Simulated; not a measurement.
## Electronic structure of TiO in real space

Input file:

```
crystal:
  lattice:
    - [4.958439969, 0.0, 0.0]
    - [-2.4792199845, 4.2941349763, 0.0]
    - [0.0, 0.0, 2.8359676508]
  atoms:
    - { symbol: Ti, position: [0.6647062524, 0.3358939956, 0.5] }
    - { symbol: Ti, position: [0.3288122568, 0.6641060044, 0.5] }
    - { symbol: Ti, position: [0.00605029, 0.0, 0.0] }
    - { symbol: O, position: [0.6057248965, 0.608105533, 0.0] }
    - { symbol: O, position: [0.3979458386, 0.0, 0.0] }
    - { symbol: O, position: [-0.0023806365, 0.391894467, 0.0] }
basis:
  ecutwfc: 420
kpoints:
  mp_grid: { grid: [12, 12, 16] }
hamiltonian:
  xc: pbesol
scf:
  occupations: { method: gaussian, width: 0.15 }
output:
  forces: true
  stress: true
  eigenvalues: true
  write_density: true
  write_potential: true
  elf: true
  volumetric_format: npy
```

Launched as:

```sh
dft run input.yaml --threads 2 --pin off --max-ram 5120MiB --backend cpu --events-out ev --progress --plain --runs-dir out
```

Below, planes, directions and counts refer to the conventional cell (a = 2.84 Å, b = 8.59 Å, c = 4.96 Å, α = 90.00°, β = 90.00°, γ = 90.00°).

Space group Amm2; a cell that goes back to a database of computed crystals (as listed there, or changed since), not necessarily the ambient phase; not relaxed (largest force 0.5 eV/Å); computed without spin polarisation.

Theory: DFT PBEsol, scalar-relativistic, plane waves, PAW.

The density is the valence pseudo-density of a PAW calculation; it isn't the true density close to the nuclei.

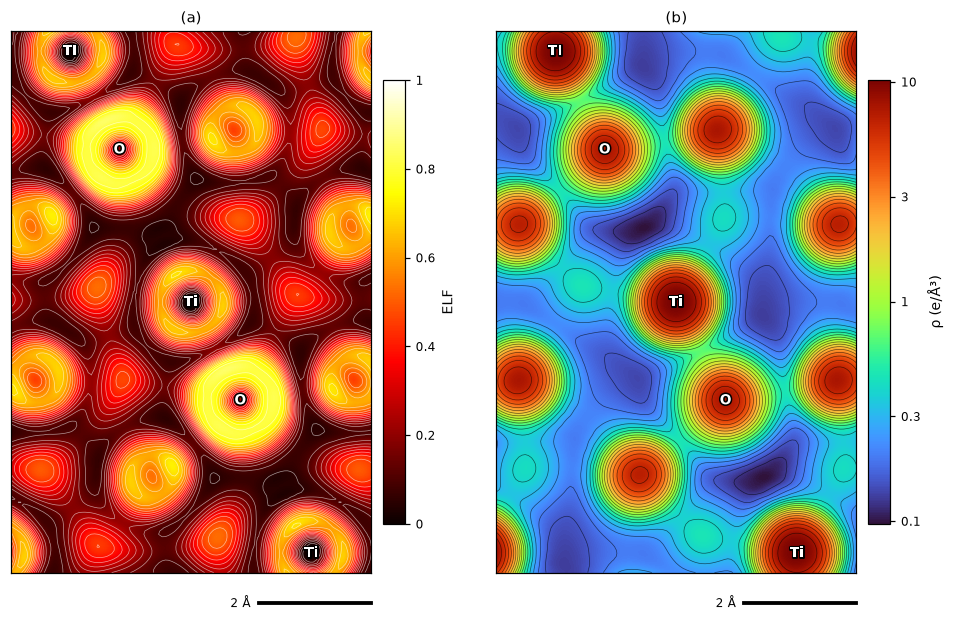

Figure 1. (a) ELF; (b) valence charge density (pseudo) on the (111) plane of the conventional cell.

**Interpret the plot.**

Atoms in the plane: Ti and O. Atoms just off the plane (Ti, 0.4 Å away and O, 0.9 Å away) can leave unmarked features too. Ti–O (1.96 Å): the density is about 0.69 e/Å³ at the midpoint; the ELF peaks at about 0.85 in the valence shell of O, 0.6 Å from its nucleus, and is about 0.20 at the midpoint: no shared electron pair shows on this line. Between the atoms the lowest density in this plane is 0.1 e/Å³. The features right at Ti lie inside the PAW spheres, where the map follows smoothed inner orbitals and isn't to be read closely.

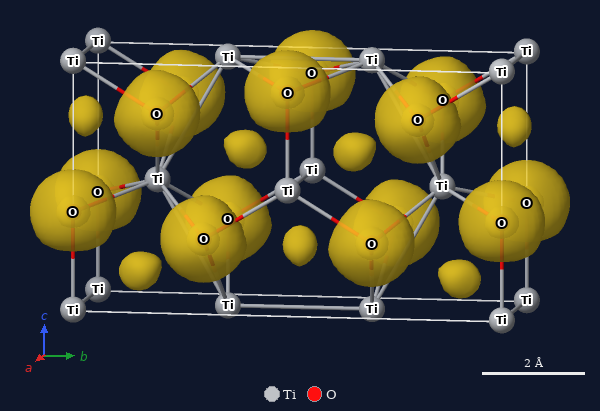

Figure 2. Isosurface of the electron localisation function at 0.65 (yellow), seen slightly off an axis. Only the valence region is drawn (cores and ρ < 0.01 e/Å³ removed). Sticks mark near contacts.

**What do the ELF domains correspond to?**

The surface consists of six regions wrapped around O (the valence shell of each) and six pockets between the atoms, centred on no nucleus (multi-centre or interstitial), counted in one cell of 12 atoms. Regions shared between cells count once. Along the contacts the grid gives the following. Ti–O (1.94 Å): the ELF peaks at about 0.85 in the valence shell of O, 0.6 Å from its nucleus, and is about 0.20 at the midpoint (no localised pair shows between them). Ti–Ti (2.84 Å): the ELF is about 0.10 at the midpoint; no shared electron pair shows on this line.

**Does the calculation give a band gap?**

It has no gap at the Fermi level in this calculation; for some compounds with open d or f shells that is a failure of the functional, or of the magnetic order tried, and not a property.

The PBEsol single point behind this (6 atoms in its input) took 46 s of wall time on 2 threads of Arm Neoverse V2, with a peak memory of 0.77 GiB. The host was shared, so the time is rough. The program was a development build.
